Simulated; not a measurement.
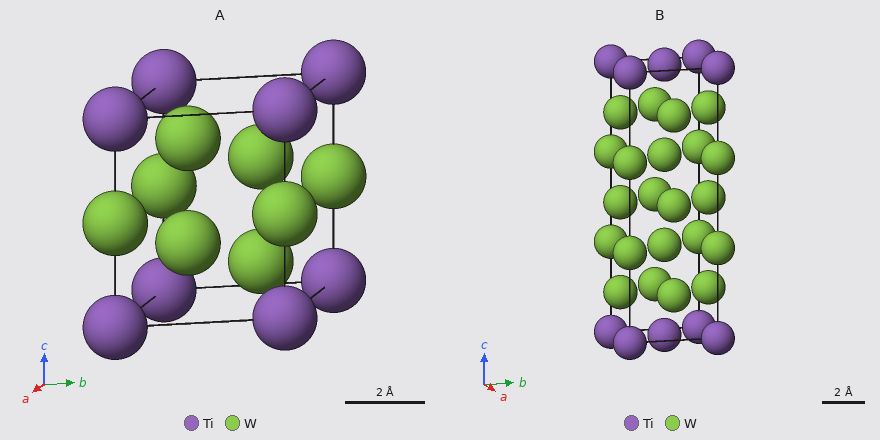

Two structures of TiW₅, each relaxed to rest (conventional cells in solid outline, small ones repeated, not to one scale). Method: DFT PBEsol, scalar-relativistic, plane waves, PAW, without spin polarisation.

Question: What structure does each panel show?

Answer: A: 6 atoms a cell on a primitive hexagonal lattice, P-3m1. B: 12 atoms a cell on a base-centred orthorhombic lattice, Cmmm.

Question: Which structure wins energetically, and by what margin?

Answer: A is lower, by 54 meV/atom at this level of theory (energies at zero smearing). Volumes: A 15.5, B 15.7 Å³/atom.

Of two timed runs behind this (PBEsol cell relaxation), the shorter took 86 s of wall time and the longer 2.2 min, on 2 threads of Arm Neoverse V1 or Intel Xeon 6975P-C (Granite Rapids). Shared hosts; development build.
